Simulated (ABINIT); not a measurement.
System: PbO₂ (space group P4_2/mnm).

Calculation (ABINIT 10.8.3): plane-wave DFT, no spin polarisation; energies at scaled volumes of the given cell, shape and fractions fixed, counted from the fit's minimum, third-order Birch-Murnaghan fit. All runs: no spin polarisation.

```csv
setting,value
k mesh,6×6×8
occupations,Fermi–Dirac
smearing width,0.05 eV
potentials,JTH PAW PBE v2.0
wave cutoff,625.9 eV
```

Predict the energy against volume, with one curve for each functional. The cases: PBEsol; PBE.

The fitted equilibrium volumes, smallest first, are PBEsol 14.312, PBE 14.852 Å³/atom. The fitted bulk moduli, smallest first, are PBE 122.0, PBEsol 138.8 GPa.

PBEsol:
```csv
volume (Å³/atom),energy (meV/atom)
13.32,34.02
13.61,16.55
13.89,5.66
14.18,0.57
14.46,0.64
14.74,5.30
15.03,14.00
```

PBE:
```csv
volume (Å³/atom),energy (meV/atom)
13.32,74.59
13.61,47.37
13.89,27.08
14.18,12.90
14.46,4.17
14.74,0.31
15.03,0.76
```

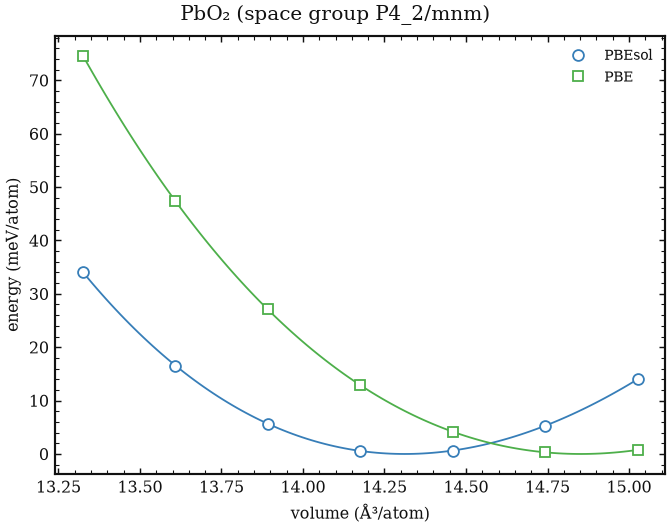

Caveats: pressures at fixed basis lie under the slope of the energies; spin-orbit coupling left out, heavy elements; the atomic fractions, and in a volume scan the shape, are frozen while scaling, which makes layered, chain and framework solids too stiff.

Wall-clock times with 6 atoms in the input: PBE equation of state, 25 min; PBEsol equation of state, 27 min. They ran on one thread of Arm Neoverse V2. Launch command: `abinit run.abi > log 2>&1`. This isn't a like-for-like benchmark. The hosts were shared, so the times are rough.
